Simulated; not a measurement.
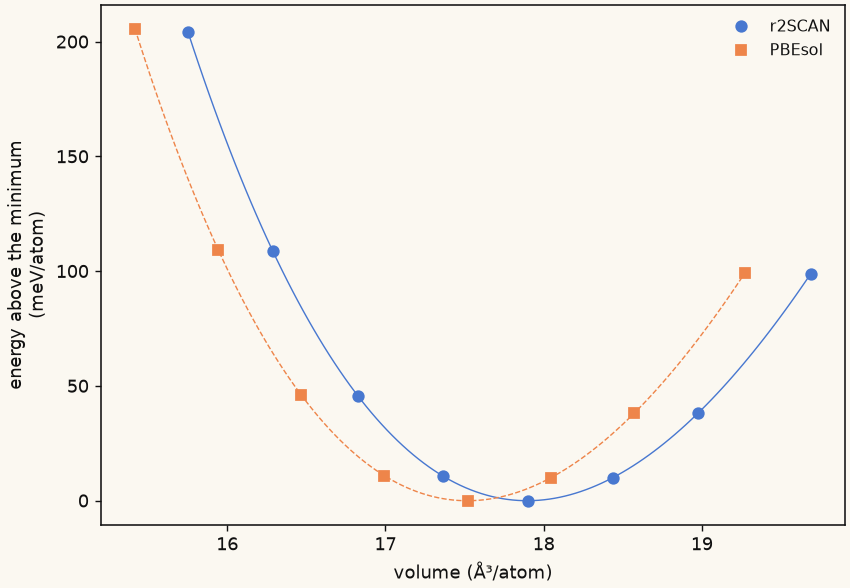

The plot gives the computed energy above the minimum against volume, with one curve for each functional, for HfMo₂ (space group Fd-3m).

Calculation: third-order Birch-Murnaghan fit to density functional energies at scaled volumes of the given relaxed cell, shape and atoms relaxed at each volume (as far as symmetry leaves them free); energies count from the fitted minimum; plane waves with PAW datasets, Γ-centred k mesh. All runs: no spin polarisation.

```json
{"setting": "k mesh", "value": "8×8×8"}
{"setting": "occupations", "value": "Gaussian"}
{"setting": "smearing width", "value": "0.1 eV"}
```

Settings that differ: r2SCAN: wave cutoff 500 eV; PBEsol: wave cutoff 420 eV.

Question: Order the curves by fitted equilibrium volume, smallest first.

Answer: PBEsol 17.52, r2SCAN 17.90 Å³/atom.

Question: Order the curves by fitted bulk modulus, smallest first.

Answer: r2SCAN 207, PBEsol 212 GPa.

Timing: 16 of the runs behind this (inputs of 6 atoms) took 9.3 s to 2.1 min of wall time each (median 27 s), on one thread of Arm Neoverse V1 or Arm Neoverse V2. The hosts were shared with other jobs. The program was a development build.
